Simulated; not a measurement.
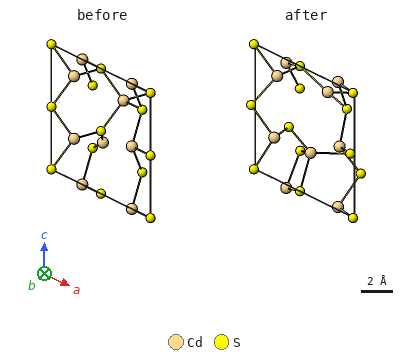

The structure of a defect cell of composition Cd7S8 (started half-way along a vacancy jump, in the symmetry of that start) before (left) and after (right) a relaxation, at one scale.

A ball-and-stick model of the cell of the calculation (origin shifted), seen along the b axis.

Computed with DFT PBE, scalar-relativistic, plane waves, PAW.

Input file:
```yaml
crystal:
  lattice:
    - [4.1971452149, 0.0, 6.8278104875]
    - [4.1971452149, 0.0, -6.8278104875]
    - [-4.1971452149, 7.2696687589, 0.0]
  atoms:
    - { symbol: Cd, position: [0.1687456107, 0.1645877227, 0.8333333333] }
    - { symbol: Cd, position: [0.6687456107, 0.6645877227, 0.3333333333] }
    - { symbol: Cd, position: [0.6687456107, 0.6645877227, 0.8333333333] }
    - { symbol: Cd, position: [0.377078944, 0.122921056, 0.25] }
    - { symbol: Cd, position: [0.5854122773, 0.0812543893, 0.6666666667] }
    - { symbol: Cd, position: [0.0854122773, 0.5812543893, 0.1666666667] }
    - { symbol: Cd, position: [0.0854122773, 0.5812543893, 0.6666666667] }
    - { symbol: S, position: [0.3570877227, 0.9762456107, 0.3333333333] }
    - { symbol: S, position: [0.3570877227, 0.9762456107, 0.8333333333] }
    - { symbol: S, position: [0.8570877227, 0.4762456107, 0.3333333333] }
    - { symbol: S, position: [0.8570877227, 0.4762456107, 0.8333333333] }
    - { symbol: S, position: [0.7737543893, 0.8929122773, 0.1666666667] }
    - { symbol: S, position: [0.7737543893, 0.8929122773, 0.6666666667] }
    - { symbol: S, position: [0.2737543893, 0.3929122773, 0.1666666667] }
    - { symbol: S, position: [0.2737543893, 0.3929122773, 0.6666666667] }
basis:
  ecutwfc: 420
kpoints:
  mp_grid: { grid: [4, 4, 4] }
hamiltonian:
  xc: pbe
scf:
  occupations: { method: gaussian, width: 0.05 }
output:
  forces: true
  stress: true
  eigenvalues: true
relax:
  adjacent_minimum: "off"
  f_tol: 0.02
  max_steps: 60
  escape_saddle: false
```

Launched with:
```bash
dft run input.yaml --threads 4 --pin off --max-ram 9216MiB --backend cpu --events-out ev --progress --plain --runs-dir out
```

Question: Describe what moved and what it gained.

Answer: The atom that moves furthest is S8 (1.11 Å roughly along [−3 −1 −1]). By element the largest moves are S 1.11 Å, Cd 0.76 Å. The lattice vectors keep their values. Among the contacts that change: S8–S12 4.186 → 2.115 Å, Cd4–S8 1.489 → 2.561 Å, Cd5–S8 2.565 → 3.591 Å, Cd4–S10 3.320 → 2.603 Å. New near contacts form: Cd4–S10 (3.32 → 2.60 Å), Cd4–S9 (3.32 → 2.61 Å), S8–S12 (4.19 → 2.12 Å). Near contacts open: Cd5–S8 (2.57 → 3.59 Å). Bond angles that change, for instance: S8–Cd4–S14 150.9° → 109.4°, S12–Cd3–S15 109.8° → 134.1°, S9–Cd5–S13 109.2° → 129.5°. The energy falls by 18.051 eV per cell of the calculation in 19 accepted moves (20 points after the start). The largest force component goes from 46 to 0.0056 eV/Å. The line search rejected the trial step at point 14 of the run, counted from 0. The run took 5.7 min on 4 threads of AMD EPYC 9R45 96-Core Processor (Zen 5), on a shared host, peak memory 2 GiB.

Limits of the set-up: the periodic images lie only 8.0 Å apart, so the values are limited by the cell's size.
